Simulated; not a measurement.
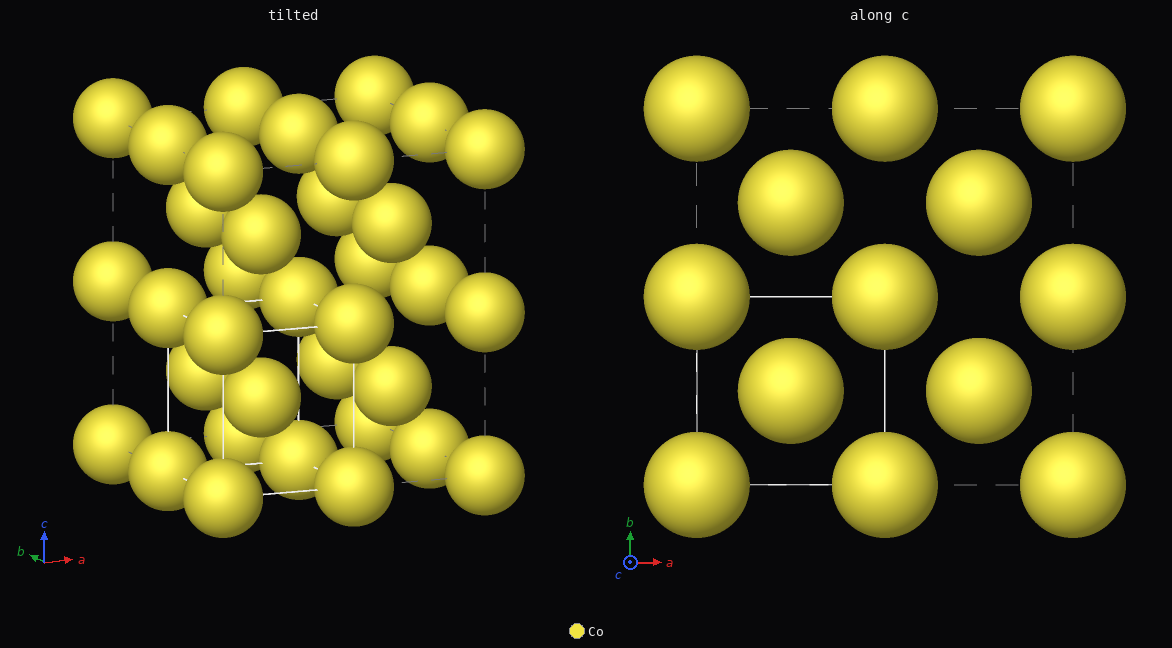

The structure above is drawn in spheres-only style and viewed slightly off an axis and along the c axis. Solid lines give the conventional unit cell, repeated here 2×2×2 times. Cell: a = 2.580 Å, b = 2.580 Å, c = 3.029 Å, α = 90.00°, β = 90.00°, γ = 90.00°.

- The element is cobalt.
- The atoms follow space group I4/mmm (No. 139); the Bravais lattice is body-centred tetragonal.
- The cell holds two atoms.
- Co is coordinated by twelve Co at about 2.4 to 2.6 Å.

The initial geometry was a structure listed in the Materials Project. The cell was then strained or its atoms displaced on purpose. It went into a calculation with the program.

At this level of theory the cell isn't at rest (compressed, at 22 GPa), so its distances can differ from those at equilibrium, the more so the softer the solid.

Run time: the PBE single point behind this took 28 s (wall time) on one thread (processor not recorded). The program was a development build.
